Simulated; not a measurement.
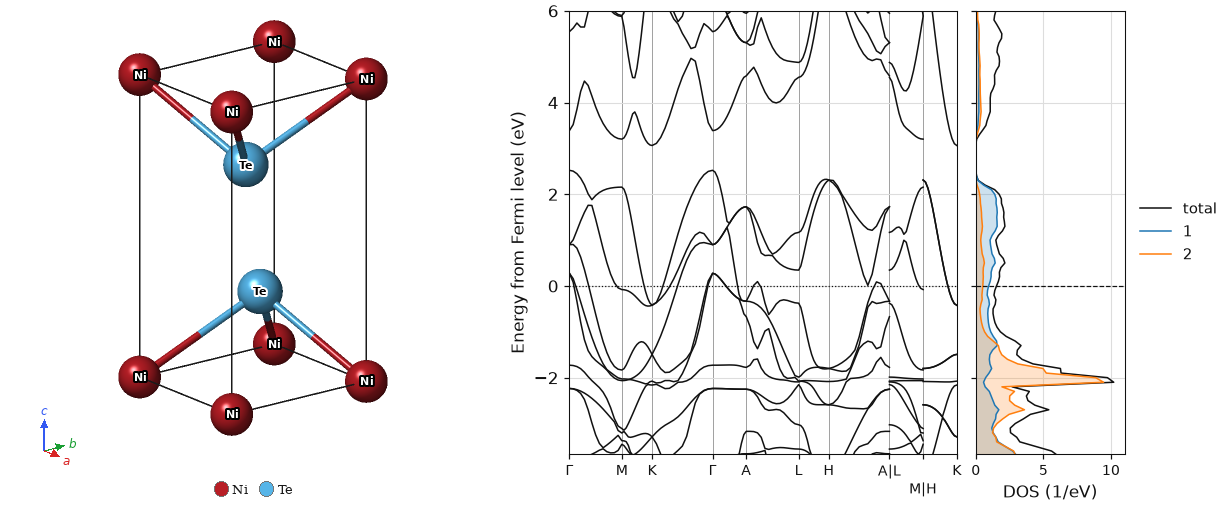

Band structure and density of states, beside the structure. Energies are counted from the Fermi level. The partial curves are projected on Löwdin-orthogonalised atomic shells; they sum to less than the total at higher energies, where shells without a projector contribute.

The material is NiTe$_{2}$, space group P-3m1 (No. 164), 3 atoms in the cell.

Method: DFT PBEsol, scalar-relativistic, plane waves, PAW, no spin polarisation, 12×12×8 k mesh, 420 eV cutoff, Gaussian smearing of 0.1 eV.

The numbered curves are projections. Which is which? The candidates: Ni, Te.

1 is Te; 2 is Ni.

Is there a gap at the Fermi level?

A metal: 5 bands cross the Fermi level along this path.

The run has no spin polarisation, so a magnetic state may lie lower.

Time and hardware: a run of the PBEsol single point behind this needed 2.4 min of wall time on one thread of Intel Xeon at 2.5 GHz (Skylake/Cascade Lake). Shared host; development build.
